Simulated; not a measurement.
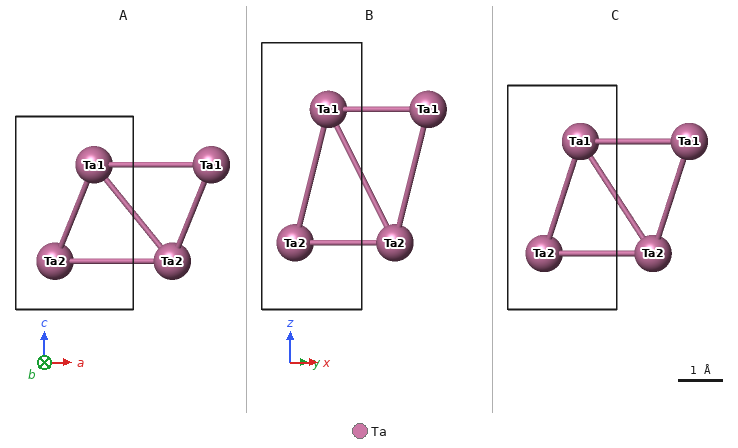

A scan of crystalline Ta (P6_3/mmc): the ratio of the cell's length along z to its lengths across, counted as 1 for the reference, is changed at fixed volume (a c/a path), with the atoms kept at their fractional coordinates. x, y and z are the Cartesian axes of the input. The picture is a ball-and-stick view of the cell of the calculation, repeated 2 × 2 × 1 with one cell outlined, seen along the b axis.

The calculation used an electronic-structure code, DFT PBE, scalar-relativistic, plane waves, PAW. Settings: plane-wave cutoff 420 eV; k-point mesh 21 × 21 × 10; occupations gaussian; smearing width 0.15 eV; no spin polarisation. Energies (free energies at the smearing named) are counted from the cell as listed in its source, which wasn't relaxed.

Question: Order these geometries by energy, lowest first.

Answer: Lowest first: C (the relative ratio 1.00, 0 meV/atom), A (the relative ratio 0.80, 166 meV/atom), B (the relative ratio 1.30, 649 meV/atom). Over the whole scan: the lowest computed point lies at the relative ratio 1.00 (0 meV/atom). At the ends of the scan the energy is 166 meV/atom (0.80) and 649 meV/atom (1.30). The unrelaxed reference is under a pressure of −0.8 GPa. The distortion keeps the space group P6_3/mmc. At the relative ratio 1.30 the cell of the drawing goes a 2.900 → 2.657 Å, b 2.900 → 2.657 Å, c 5.166 → 6.154 Å.

Run times: 9 of the runs behind this (PBE single point; inputs of 2 atoms) took 4 to 5.2 s of wall time each (median 4.3 s), on one thread (processor not recorded). The program was a development build.
